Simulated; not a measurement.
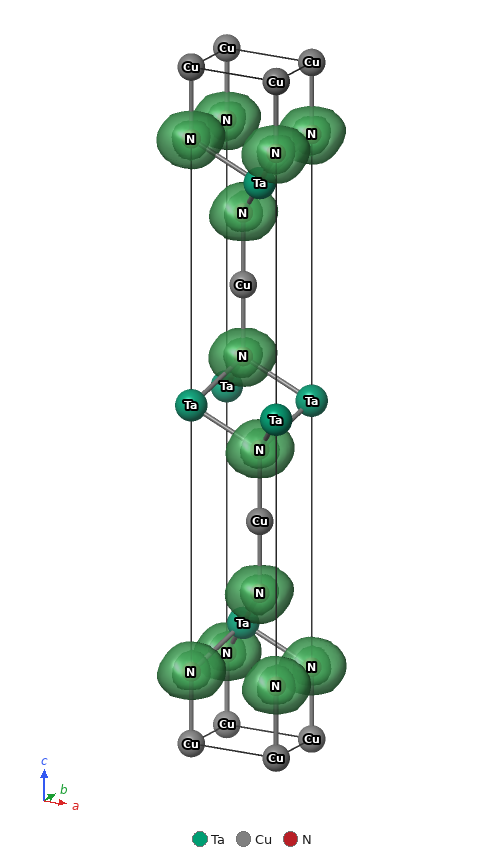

TaCuN2. Isosurface of the ELF at 0.75 (green), seen slightly off an axis. Only the valence region is drawn (cores and ρ < 0.01 e/Å³ removed). Sticks mark near contacts.

Space group R-3m; computed without spin polarisation.

Theory: DFT r2SCAN, scalar-relativistic, plane waves, PAW.

Core electrons are frozen (PAW), and the valence fields are smoothed inside the atomic spheres.

```
Ta Cu N
1.0
     3.13919    0.00000    0.00000
    -1.56960    2.71862    0.00000
     0.00000    0.00000   17.38774
Ta Cu N
3 3 6
Direct
  0.33333 0.66667 0.16667
  0.00000 0.00000 0.50000
  0.66667 0.33333 0.83333
  0.00000 0.00000 0.00000
  0.66667 0.33333 0.33333
  0.33333 0.66667 0.66667
  0.00000 0.00000 0.10611
  0.66667 0.33333 0.43945
  0.33333 0.66667 0.77278
  0.66667 0.33333 0.22722
  0.33333 0.66667 0.56055
  0.00000 0.00000 0.89389
```

Q: What do the ELF domains correspond to?

A: The ELF exceeds this value in six regions wrapped around N (the valence shell of each), counted in one cell of 12 atoms. Any copies at cell faces, edges or corners count once. Along the contacts the grid gives the following. Cu–N (1.85 Å): the ELF peaks at about 0.85 in the valence shell of N, 0.6 Å from its nucleus, and is about 0.30 at the midpoint. Ta–N (2.10 Å): the ELF peaks at about 0.80 in the valence shell of N, 0.6 Å from its nucleus, and drops to about 0.25 between the two atoms; no shared electron pair shows on this line.

Q: Does the calculation give a band gap?

A: It is gapped, with a Kohn–Sham gap of 0.75 eV at the computed k-points (the band edges may lie off the mesh, which would make the gap smaller).

A run of the r2SCAN cell relaxation behind this (4 atoms in its input) needed 2.7 min of wall time on one thread of Intel Xeon Platinum 8375C (Ice Lake). Launch command: `dft run input.yaml --threads 1 --pin off --max-ram 2560MiB --backend cpu --events-out ev --progress --plain --runs-dir out`. The host was shared, so the time is rough. The program was a development build.
